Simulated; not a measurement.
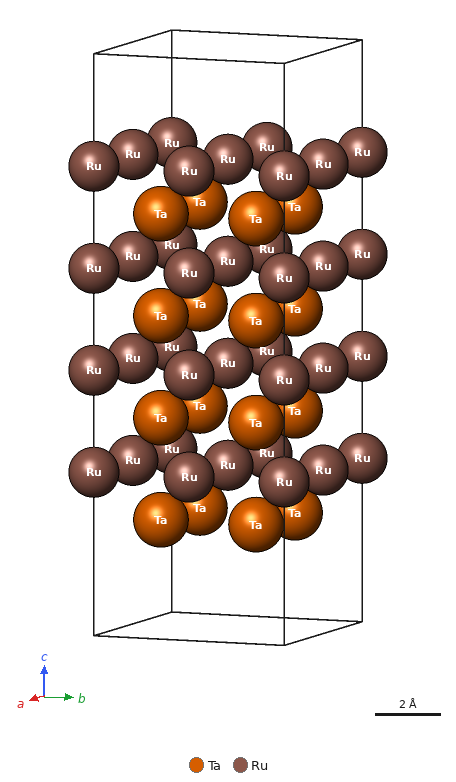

Fig. 1: The structure (spheres-only view of the 2 × 2 repeat of the cell, with the vacuum cut short, seen slightly off an axis).

## Single-point calculation of TaRu

- system: TaRu (slab, 8 atoms in the cell)
- method: DFT PBE, scalar-relativistic, plane waves, PAW, no spin polarisation

The structure derives from an entry of the Crystallography Open Database. It belongs to a series of runs on one base structure; here: (1 0 0) slab cut from the bulk. Figures and captions count atoms from 1; the log counts them from 0 in places.

**Input file**
```yaml
crystal:
  lattice:
    - [3.1736664286, 0.0, 0.0]
    - [0.0, 3.1736664286, 0.0]
    - [0.0, 0.0, 26.1078325002]
  atoms:
    - { symbol: Ta, position: [0.5, 0.5, 0.2872701133] }
    - { symbol: Ru, position: [0.0, 0.0, 0.3480500809] }
    - { symbol: Ta, position: [0.5, 0.5, 0.4088300486] }
    - { symbol: Ru, position: [0.0, 0.0, 0.4696100162] }
    - { symbol: Ta, position: [0.5, 0.5, 0.5303899838] }
    - { symbol: Ru, position: [0.0, 0.0, 0.5911699514] }
    - { symbol: Ta, position: [0.5, 0.5, 0.6519499191] }
    - { symbol: Ru, position: [0.0, 0.0, 0.7127298867] }
basis:
  ecutwfc: 420
kpoints:
  mp_grid: { grid: [11, 11, 1] }
hamiltonian:
  xc: pbe
scf:
  occupations: { method: gaussian, width: 0.1 }
output:
  forces: true
  eigenvalues: true
  write_density: true
  write_potential: true
  elf: true
  volumetric_format: npy
efield:
  axis: 3
  dipole_correction: true
  ramp_width: 0.04
```

Machine: 2 threads of Arm Neoverse V2, 24 GiB of memory available, shared host.

Run as:
```bash
dft run input.yaml --threads 2 --pin off --max-ram 5120MiB --backend cpu --events-out ev --progress --plain --runs-dir out
```

**What the program printed**
```
Engine: dft, aarch64-unknown-linux-gnu
Pseudopotentials: kind: paw
Pseudopotential: Ta, paw, valence charge 13, recommended cutoff 420 eV (normal), Ta.paw
Pseudopotential: Ru, paw, valence charge 16, recommended cutoff 420 eV (normal), Ru.paw
Functional definition: PBE
  parameter kappa = 0.804
  parameter beta = 0.06672455060314922
  exchange = pbe_x(kappa = kappa, mu = beta*pi^2/3)
  correlation = pbe_c(beta = beta)
Crystal: 8 atoms, lattice volume = 262.962 Å³
Basis set: ecut = 420 eV, 5159 PW (Γ), exchange–correlation on 48×48×360 points (8 copies of the dense FFT grid, shifted against one another)
Bands: 70, of which v1, the nominal top of the filled ones, is band 58 counted from 1 (57 counted from 0)
Symmetry: 8 space group operations
Space group: P4mm (ITA 99), of the structure as read, at distance tolerance 6.4e-5 Å
k-points: 21 of 121
Non-local potential: Ta, projectors of the file, l = 0: 3, l = 1: 2, l = 2: 2, l = 3: 1
Non-local potential: Ru, projectors of the file, l = 0: 3, l = 1: 2, l = 2: 2, l = 3: 1
PAW form: soft (Blöchl's): semilocal exchange-correlation on the pseudo side does not see the compensation charge
PAW one-centre angular grid: Ta, 590 points (default); XC on 64 Gauss nodes
PAW one-centre angular grid: Ru, 590 points (default); XC on 64 Gauss nodes
Initial density: superposition of atomic densities (neutral atoms: chi_scale 0, normalization atom), corrected by the library's trained network
Initial wavefunctions: pseudopotential atomic-orbital guess
Functional: x = pbe(κ = 0.804, μ = 0.2195149727645171), c = pbe(β = 0.06672455060314922)
SCF iter   1: F=—  HF=-63242.541183 eV  |F-HF|=—  |Δ(HF+E_count)|=         —  Δρ=2.16e-2  dr2=2.05e1  ethr=1.77e-3  p=0.041 e·Å  D=2.80e-2 V/Å  ΔV_dip=-0.73 eV  dr2_dipole=1.75e-1  V_vac-E_F(+/−)=3.81/4.54 eV  ⟨swp⟩=7.7  Hψ=6400  notcnv=0
efield: sawtooth ramp at fractional position 0.9800 (placed from the atoms, in the widest stretch of the axis that holds none; the zero of the levels goes with the place), width 0.0400; the density the first Hamiltonian is built on has a dipole p = 0.041 e·Å; the dipole correction subtracts the counter field D = 2.80e-2 V/Å, which shifts the + side's vacuum level by -0.73 eV against the − side's; the planar-averaged density in the ramp window peaks in size at 7.2e-5 e/Å³
preconditioner: auto → LDOS  [metal: Δε(μ)=0.007 eV  Ē_g=4.158 eV  σ=0.100 eV  W_gap=0.04  n_scr=62 (ndim 8)  ℏωp=16.5 eV  f_vac=0.443  D(μ)=10.35/eV (n_scr^D=82)  β→1.0]
SCF iter   2: F=—  HF=-63242.359508 eV  |F-HF|=—  |Δ(HF+E_count)|=   1.82e-1  Δρ=1.97e-2  dr2=9.74e0  ethr=1.77e-3  p=0.035 e·Å  D=2.42e-2 V/Å  ΔV_dip=-0.63 eV  dr2_dipole=3.65e-1  V_vac-E_F(+/−)=4.18/4.81 eV  ⟨swp⟩=2.9  Hψ=2101  notcnv=0  defer=40
SCF iter   3: F=—  HF=-63242.196587 eV  |F-HF|=—  |Δ(HF+E_count)|=   1.63e-1  Δρ=5.07e-3  dr2=3.56e-1  ethr=1.77e-3  p=0.030 e·Å  D=2.09e-2 V/Å  ΔV_dip=-0.55 eV  dr2_dipole=6.38e-2  V_vac-E_F(+/−)=4.11/4.65 eV  ⟨swp⟩=2.0  Hψ=1658  notcnv=0  defer=37
SCF iter   4: F=—  HF=-63242.199145 eV  |F-HF|=—  |Δ(HF+E_count)|=   2.56e-3  Δρ=1.83e-3  dr2=1.46e-2  ethr=3.07e-4  p=0.024 e·Å  D=1.66e-2 V/Å  ΔV_dip=-0.43 eV  dr2_dipole=7.74e-3  V_vac-E_F(+/−)=4.19/4.63 eV  ⟨swp⟩=1.5  Hψ=1664  notcnv=0  defer=27
SCF iter   5: F=—  HF=-63242.198981 eV  |F-HF|=—  |Δ(HF+E_count)|=   1.65e-4  Δρ=5.92e-4  dr2=5.27e-3  ethr=1.25e-5  p=0.021 e·Å  D=1.47e-2 V/Å  ΔV_dip=-0.38 eV  dr2_dipole=1.74e-3  V_vac-E_F(+/−)=4.21/4.60 eV  ⟨swp⟩=2.0  Hψ=1995  notcnv=0  defer=27
SCF iter   6: F=—  HF=-63242.199286 eV  |F-HF|=—  |Δ(HF+E_count)|=   3.05e-4  Δρ=3.12e-4  dr2=1.64e-3  ethr=4.54e-6  p=0.020 e·Å  D=1.37e-2 V/Å  ΔV_dip=-0.36 eV  dr2_dipole=1.09e-4  V_vac-E_F(+/−)=4.22/4.58 eV  ⟨swp⟩=1.6  Hψ=1481  notcnv=0  defer=27
SCF iter   7: F=—  HF=-63242.199262 eV  |F-HF|=—  |Δ(HF+E_count)|=   2.43e-5  Δρ=7.16e-5  dr2=2.64e-5  ethr=1.42e-6  p=0.019 e·Å  D=1.34e-2 V/Å  ΔV_dip=-0.35 eV  dr2_dipole=1.03e-6  V_vac-E_F(+/−)=4.23/4.58 eV  ⟨swp⟩=1.8  Hψ=1543  notcnv=0  defer=27
SCF iter   8: F=—  HF=-63242.199306 eV  |F-HF|=—  |Δ(HF+E_count)|=   4.41e-5  Δρ=3.81e-5  dr2=1.02e-5  ethr=2.28e-8  p=0.019 e·Å  D=1.32e-2 V/Å  ΔV_dip=-0.34 eV  dr2_dipole=5.90e-7  V_vac-E_F(+/−)=4.23/4.58 eV  ⟨swp⟩=3.0  Hψ=2507  notcnv=0  defer=26
SCF iter   9: F=—  HF=-63242.199308 eV  |F-HF|=—  |Δ(HF+E_count)|=   1.55e-6  Δρ=1.67e-5  dr2=4.00e-6  ethr=8.75e-9  p=0.019 e·Å  D=1.30e-2 V/Å  ΔV_dip=-0.34 eV  dr2_dipole=1.51e-6  V_vac-E_F(+/−)=4.23/4.57 eV  ⟨swp⟩=2.4  Hψ=2052  notcnv=0  defer=26
SCF iter  10: F=—  HF=-63242.199308 eV  |F-HF|=—  |Δ(HF+E_count)|=   1.95e-7  Δρ=4.36e-6  dr2=3.78e-7  ethr=3.45e-9  p=0.019 e·Å  D=1.29e-2 V/Å  ΔV_dip=-0.34 eV  dr2_dipole=1.34e-7  V_vac-E_F(+/−)=4.24/4.57 eV  ⟨swp⟩=2.0  Hψ=1593  notcnv=0  defer=26
SCF iter  11: F=-63242.199308 eV  HF=-63242.199308 eV  |F-HF|=3.40e-8  |Δ(HF+E_count)|=   6.22e-8  Δρ=2.18e-6  dr2=3.95e-8  ethr=8.62e-11  p=0.019 e·Å  D=1.29e-2 V/Å  ΔV_dip=-0.34 eV  dr2_dipole=6.76e-9  V_vac-E_F(+/−)=4.24/4.57 eV  ⟨swp⟩=20.3  Hψ=12659  notcnv=0
SCF 1 converged in 11 iterations: F = -63242.199308 eV  dr2 = 3.95e-8
  greatest PAW one-centre occupation: 0.999 electrons in one spin orbital (limit 2), on the Ta atom at site 6 (counted from 0), in its partial waves of l = 0
```

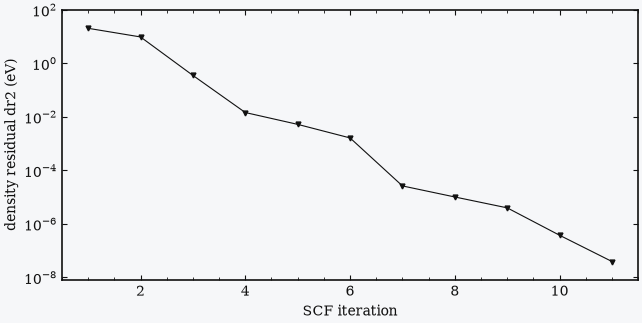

Fig. 2: Convergence of the self-consistent field: density residual dr2 against the SCF iteration. The residual falls at every step.

```
WARN: The output density's exchange-correlation potential varies sharply where the density is thin. Do not read a vacuum level from v_tot or v_xc, or from such a field of the output density. On a cell that repeats whose density bears no net charge and no dipole along the vacuum's axis use v_es (v_loc + v_h of the components); under efield.dipole_correction with no amplitude use v_es + v_field, which holds any external_charges[].barrier, or the levels of the report's work_function block, which leave it out; under a non-zero efield.amplitude the vacuum is tilted and has no level; on a cell that repeats and bears such a dipole with no correction it is tilted too, and efield.dipole_correction with no amplitude gives each side of its ramp a level where efield: is served; in a cell that repeats whose density bears a net charge (total_charge, or a fill off its count) it is curved and has none; of a slab under crystal.periodic whose density bears no net charge use v_es, which has a level on each side, short of where the two are joined; of another it falls or rises all the way out and has none; of a slab beside external_charges read slab_vacuum_level instead, which it has where they leave it neutral. The grid or the basis barely resolves most such structure, and the values can differ between equally converged runs; as a rule a tighter scf.convergence.dr2_threshold does not remove it. Where the density itself ripples (under the LDA too) a higher basis.ecutwfc lessens it. The files hold the spikes' plane waves up to the density's cutoff. Files: v_tot_of_output_density and the like, and their columns of v_z.tsv (output.write_potential); v_xc_of_output_density and the like, and their columns of v_comp_z.tsv (output.write_potential_components). Measured: with its Gaussian average of σ = 0.25 Å subtracted twice, the exchange-correlation potential is over 0.1 eV at 1003 of the grid points where the equally averaged density (valence and model cores) is under 1e-3 e/Å³, and 0.419 eV at the most among them, at an averaged density of 1.4e-7 e/Å³. The input density's (outcome.potential() and, of a run that writes arrays, v_tot and v_xc) is over 0.1 eV, so measured, at 33 points of its own thin density, 0.522 eV at the most. See output.write_potential in the manual, Limitations
SCF converged after 11 iterations
Free energy (F): -63242.199308 eV
Harris-Foulkes:  -63242.199308 eV  (|F-HF|=3.40e-8)
Internal energy: -63242.135107 eV  (E = F + TS)
E sigma→0 (E₀):  -63242.167207 eV
Entropy (-TS):   -0.064201 eV (-8.025 meV/atom)
Fermi energy:    8.182699 eV
Dipole field:    D = 0.012972 V/Å  (p = 0.018852 e·Å, saw-weighted, corrected)
Work function:   Φ+ = 4.2350 eV   Φ− = 4.5737 eV
Levels:          The Fermi level and band energies are counted from a zero that moves with the ramp; work functions are not
--- Per-component energies (eV) ---
  E_band       = -2219.805480
  E_kinetic    = 3509.830211
  E_local      = -147428.830395  (includes V_loc(G=0)·N_el)
  E_nonlocal   = 1431.925946
  E_hartree    = 71685.300063
  E_xc         = -1629.382092
  E_vxc        = -1763.882564  (∫ρ·V_xc dr)
  E_paw        = -47429.560758  (= ΣΔE_a)
  E_vpaw       = -1339.303499  (= ΣTr[D̂ρ^β])
  E_aug_tail   = -0.000122  (compensation charges beyond the density's cutoff)
  E_efield     = 0.000122  (sawtooth field / dipole correction)
  E_vefield    = -0.123266  (∫n·V_field dr)
  E_ewald      = 56618.581918
  E_smearing   = -0.064201  (= −TS)
  E_closure    = 0.000000  (closes the sum)
  Σ components = -63242.199308   (vs F -63242.199308, Δ=0.00e0)
--- Forces (eV/Å), atoms counted from 1 ---
  atom   1  Ta     0.00000000     0.00000000     0.55832544
  atom   2  Ru     0.00000000     0.00000000    -0.22215078
  atom   3  Ta     0.00000000     0.00000000    -0.31486556
  atom   4  Ru     0.00000000     0.00000000    -0.32515929
  atom   5  Ta     0.00000000     0.00000000     0.15808027
  atom   6  Ru     0.00000000     0.00000000    -0.00835408
  atom   7  Ta    -0.00000000     0.00000000     2.80667338
  atom   8  Ru     0.00000000     0.00000000    -2.65266023
  max |Σ_I F_I| component: 1.11e-4 eV/Å
--- Band table (eV; the first three rows and the last of 21) ---
  k-point 0: bands = ["-65.0299", "-64.9650", "-64.9476", "-63.9568", "-60.5247", "-60.4578", "-60.3673", "-60.3251", "-35.0716", "-35.0114", "-35.0114", "-35.0098", "-34.9715", "-34.9558", "-34.9558", "-34.8910", "-34.8910", "-34.0882", "-33.8680", "-33.8680", "-27.1231", "-26.9838", "-26.8819", "-26.8819", "-26.8654", "-26.8098", "-26.8098", "-26.7704", "-26.6610", "-26.6610", "-26.6450", "-26.6450", "-0.3555", "0.5582", "1.7651", "2.4336", "2.5042", "2.8350", "2.9727", "3.1539", "3.7087", "3.7288", "4.5044", "4.8738", "5.7294", "5.7294", "5.7937", "5.7937", "5.8711", "5.8711", "5.9046", "6.2567", "6.2585", "6.6103", "7.0790", "7.0790", "7.3168", "7.8273", "7.8344", "8.0585", "8.3244", "8.5117", "8.5117", "8.9733", "9.3066", "9.3553", "9.4506", "9.4506", "9.5715", "10.6512"]
  k-point 1: bands = ["-65.0292", "-64.9644", "-64.9470", "-63.9562", "-60.5239", "-60.4569", "-60.3664", "-60.3243", "-35.0722", "-35.0207", "-35.0102", "-35.0088", "-34.9710", "-34.9646", "-34.9546", "-34.8998", "-34.8898", "-34.0878", "-33.8762", "-33.8671", "-27.1174", "-26.9808", "-26.9054", "-26.8807", "-26.8642", "-26.8331", "-26.8085", "-26.7684", "-26.6843", "-26.6680", "-26.6598", "-26.6435", "-0.1790", "0.7109", "1.8728", "2.5416", "2.6189", "2.8782", "3.0553", "3.2640", "3.6783", "3.8834", "4.5406", "4.9198", "5.5284", "5.5761", "5.5768", "5.7324", "5.7733", "5.7977", "5.9665", "6.2503", "6.3500", "6.7314", "6.9697", "7.1404", "7.5050", "7.6538", "7.8913", "8.0151", "8.4310", "8.5080", "8.9260", "8.9667", "9.1997", "9.2640", "9.4559", "9.5047", "9.6004", "10.2658"]
  k-point 2: bands = ["-65.0275", "-64.9627", "-64.9453", "-63.9547", "-60.5215", "-60.4545", "-60.3639", "-60.3219", "-35.0738", "-35.0440", "-35.0077", "-35.0069", "-34.9885", "-34.9691", "-34.9514", "-34.9232", "-34.8867", "-34.0866", "-33.8982", "-33.8646", "-27.1023", "-26.9807", "-26.9602", "-26.8967", "-26.8775", "-26.8589", "-26.8052", "-26.7638", "-26.7457", "-26.7289", "-26.6566", "-26.6394", "0.3254", "1.1302", "2.1216", "2.7800", "2.8746", "3.0056", "3.1646", "3.5322", "3.6968", "4.3087", "4.5549", "5.1378", "5.2147", "5.3046", "5.5877", "5.5950", "5.6918", "5.7148", "5.8180", "6.0814", "6.2011", "6.7853", "7.1568", "7.3546", "7.3993", "7.6239", "8.0319", "8.2653", "8.4074", "8.5828", "8.7570", "9.0051", "9.3679", "9.4206", "9.5139", "9.5780", "9.5836", "9.8873"]
  k-point 20: bands = ["-65.0151", "-64.9503", "-64.9330", "-63.9433", "-60.5010", "-60.4339", "-60.3436", "-60.3016", "-35.1123", "-35.1119", "-35.0556", "-35.0554", "-35.0532", "-34.9900", "-34.9898", "-34.9862", "-34.9467", "-34.0685", "-33.9603", "-33.9601", "-27.1380", "-27.1377", "-27.0674", "-27.0655", "-27.0642", "-26.9352", "-26.9141", "-26.9136", "-26.8935", "-26.8931", "-26.8247", "-26.7323", "2.2627", "2.5886", "3.0758", "3.4174", "3.8831", "4.1045", "4.1368", "4.1950", "4.1993", "4.3025", "4.3572", "4.5847", "5.1213", "5.2300", "5.4179", "5.5060", "5.7074", "5.7411", "6.5035", "6.5103", "7.1988", "7.4761", "7.9610", "8.0552", "8.0685", "8.2970", "8.3238", "8.3912", "8.5295", "8.8054", "9.7493", "9.8167", "10.0278", "10.0400", "10.1877", "10.3276", "10.9860", "11.9446"]
```

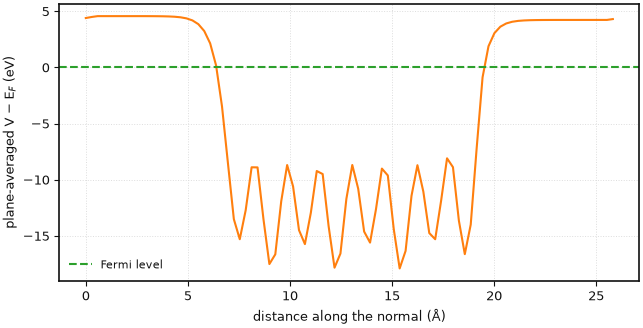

Fig. 3: Plane average of the electrostatic potential energy of an electron across the cell, from the Fermi level. The vacuum level lies 4.23 eV above the Fermi level on the upper side and 4.57 eV on the lower.

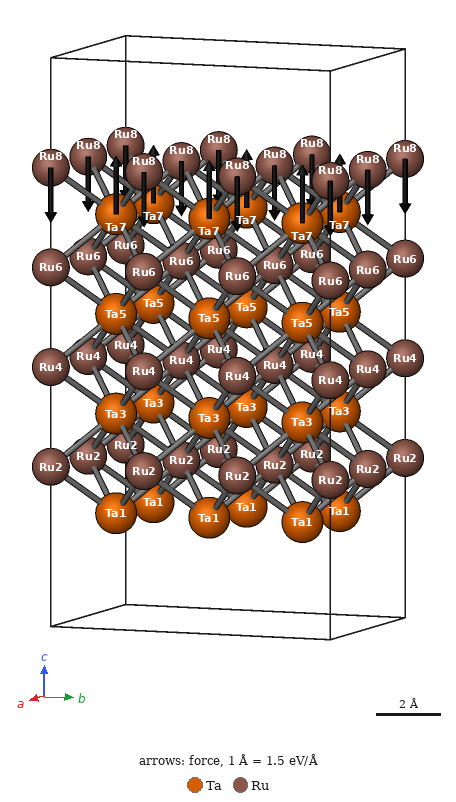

Fig. 4: Forces on the atoms as black arrows (ball-and-stick view of the 2 × 3 repeat of the cell, with the vacuum cut short, seen slightly off an axis; atoms are numbered from 1 in the order of the input); the smallest are left out. The largest act on Ta7 (2.81 eV/Å); Ru8 (2.65 eV/Å). The geometry is not a stationary point of this energy.

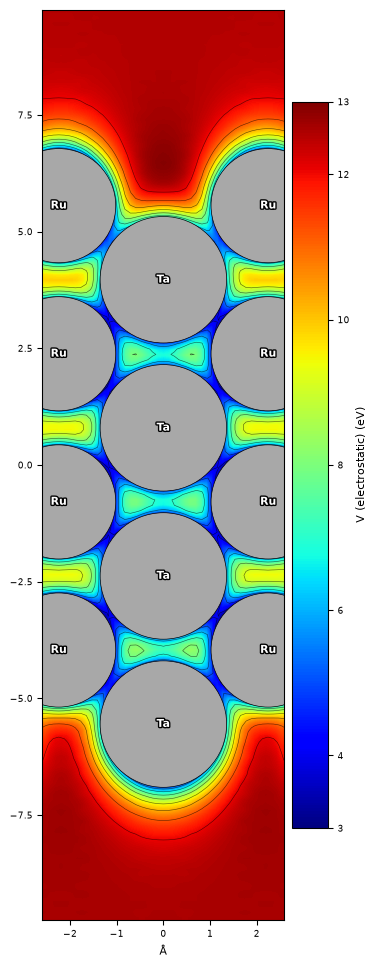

Fig. 5: Electrostatic potential (local pseudopotential plus Hartree) felt by an electron on the (11̄0) plane of the calculation cell, a cut from vacuum to vacuum. Grey discs, where drawn, cover atomic cores. Atoms in the plane: Ta and Ru. In a PAW calculation such maps are meaningful between the atoms, not at the nuclei.

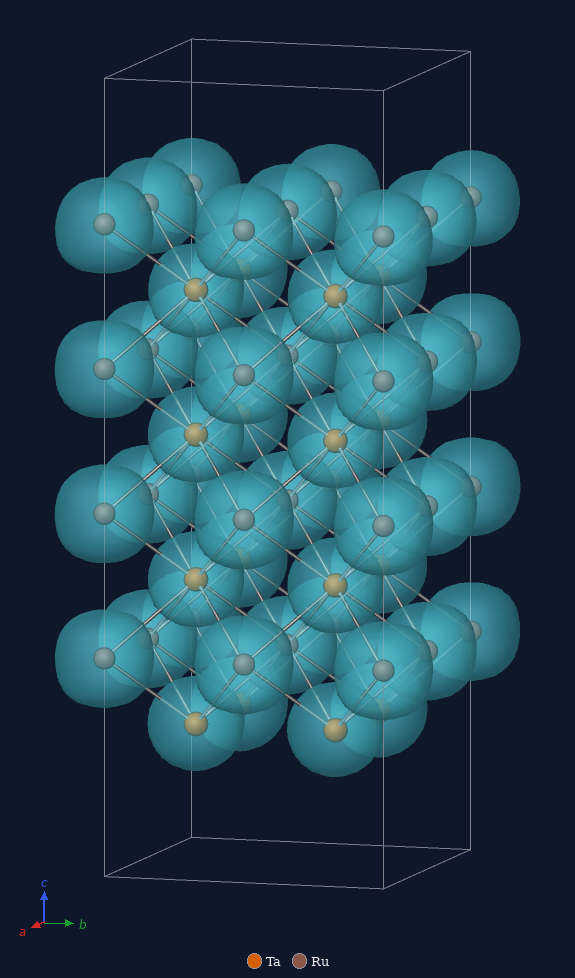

Fig. 6: Isosurface of the valence pseudo-density at 0.5 e/Å³ (cyan), seen slightly off an axis. Sticks mark near contacts. At this value the density breaks into separate islands; it holds about 75 % of the electrons treated as valence (semicore included). It is pinched off along the Ta–Ru (2.75 Å) contacts. On the grid the lowest density along these lines, outside the cores, is 0.35 e/Å³ (Ta–Ru, 2.75 Å).

**Results in brief**

```tsv
quantity	value
outcome	converged
electrons treated	116
free energy	−63242.1993 eV
work function, top face	4.23 eV
work function, bottom face	4.57 eV
Fermi energy	8.183 eV
gap on the k-point mesh	none (metallic)
work function (upper face)	4.23 eV
largest force (length of the vector)	2.807 eV/Å
wall time	26 s (CPU time 51 s)
peak memory	0.66 GiB
```

**Remarks**

Warnings of the run: the exchange-correlation potential is rough where the density is thin. Spin–orbit coupling is left out, which matters for Ta.
